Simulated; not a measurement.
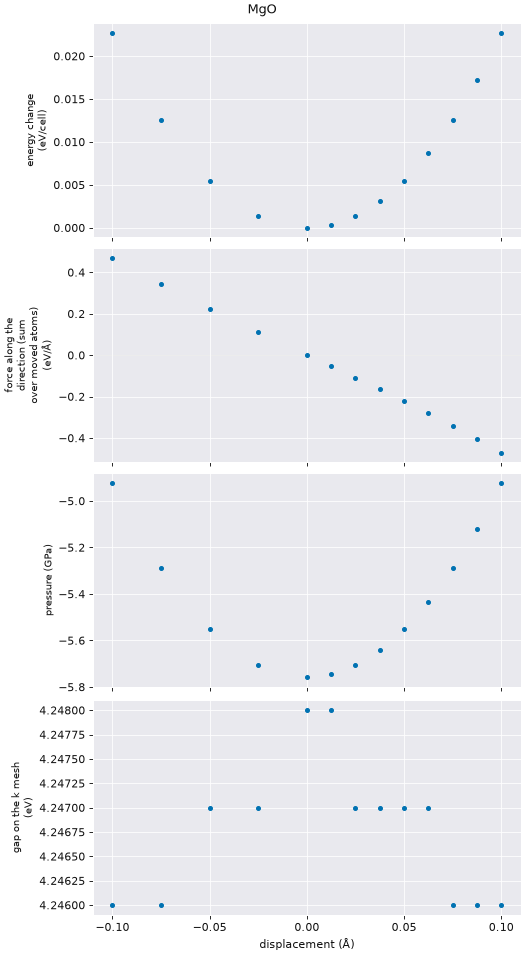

The figure shows the energy change, force along the direction (sum over moved atoms), pressure and gap on the k mesh against displacement for MgO, space group Fm-3m (No. 225).

Structure:
```
CELL_PARAMETERS angstrom
0.00000 2.13515 2.13515
2.13515 0.00000 2.13515
2.13515 2.13515 0.00000
ATOMIC_POSITIONS crystal
Mg 0.00000 0.00000 0.00000
O 0.50000 0.50000 0.50000
```

Calculation: all atoms of one element of a crystal moved along a line, all else fixed, by plane-wave density functional theory with PAW datasets, free energies less that of the undisturbed cell, pressure positive in compression; scalar-relativistic. Level: PBEsol, no spin polarisation.

- wave cutoff: 420 eV
- k mesh: 10×10×10
- occupations: Gaussian
- smearing width: 0.05 eV
- k shift: (0, 0, 0) (mesh steps)
- start: as given
- moved element: O
- direction: (0, 0, 1) (Cartesian unit vector)

The points at displacement −0.075, −0.025, 0.05 and 0.1 follow from computed ones by symmetry.

### Where is the energy change lowest, and are there other minima?

The lowest computed point is at displacement 0.0000 Å (0.0000 eV/cell), and no other minimum shows.

### What does the force along the direction (sum over moved atoms) do across the range?

It falls from 0.4705 eV/Å at displacement −0.1000 Å to −0.4705 eV/Å at 0.1000 Å, and changes sign near 0.000 Å.

### Read off the course of the pressure.

It goes from −4.921 GPa at displacement −0.1000 Å to −4.921 GPa at 0.1000 Å, not monotonically, with a low of −5.759 GPa at 0.0000 Å.

### Does the gap close anywhere in the range?

It stays open and runs from 4.246 eV at displacement −0.1000 Å to 4.246 eV at 0.1000 Å, with its largest value, 4.248 eV, at 0.0000 Å.

### What does the calculation give for the harmonic force constant k (E = k x²/2 near the start)?

4.37 eV/Å².

Keep in mind: reference crystal is not relaxed.

Run times: 9 of the runs behind this (PBEsol single point; inputs of 2 atoms) needed 1.1 to 2.8 s of wall time each (median 2.6 s), on one thread of Arm Neoverse V1 or Arm Neoverse V2. Launch command: `dft run input.yaml --threads 1 --pin off --max-ram 2560MiB --backend cpu --events-out ev --progress --plain --runs-dir out`. The hosts were shared with other jobs. The program was a development build.
